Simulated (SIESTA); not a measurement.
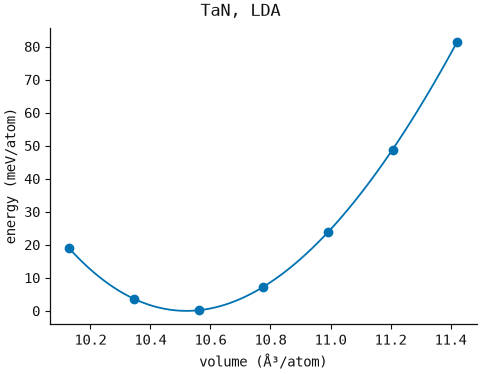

Plotted: energy against volume for TaN, space group P-6m2 (No. 187).

Structure:
```cif
data_structure
_symmetry_space_group_name_H-M 'P 1'
_symmetry_Int_Tables_number 1
_cell_length_a 2.9380
_cell_length_b 2.9380
_cell_length_c 2.8830
_cell_angle_alpha 90.000
_cell_angle_beta 90.000
_cell_angle_gamma 120.000
_cell_volume 21.55
loop_
_atom_site_label
_atom_site_type_symbol
_atom_site_fract_x
_atom_site_fract_y
_atom_site_fract_z
_atom_site_occupancy
Ta1 Ta 0.00000 0.00000 0.50000 1
N1 N 0.66667 0.33333 0.00000 1
```

How it was computed, with SIESTA 5.4.2: DFT in numerical atomic orbitals with pseudopotentials, no spin polarisation; energies at scaled volumes of the given cell, shape and fractions fixed, counted from the fit's minimum, third-order Birch-Murnaghan fit. Level: LDA.

k mesh 10×10×9; occupations Fermi–Dirac; smearing width 0.05 eV; potentials PseudoDojo 0.4 standard, converted to PSML, two zetas on semicore shells; program settings basis DZP, mesh cutoff 800 Ry.

From this curve and the settings, what does the calculation give for the pressure at the same points?

The pressure falls from 16.09 GPa at volume 10.13 Å³/atom to −26.86 GPa at 11.42 Å³/atom, and changes sign near 10.52 Å³/atom.

```tsv
volume (Å³/atom)	pressure (GPa)
10.13	16.09
10.34	6.83
10.56	-1.44
10.78	-8.88
10.99	-15.57
11.21	-21.54
11.42	-26.86
```

Caveats: mulliken charges mean little with such far-reaching orbitals; short basis over semicore shells; the atomic fractions, and in a volume scan the shape, are frozen while scaling, which makes layered, chain and framework solids too stiff.

A run of the LDA equation of state behind this (2 atoms in its input) took 6.1 min (wall time) on one thread of Arm Neoverse V2. The host was shared, so the time is rough.
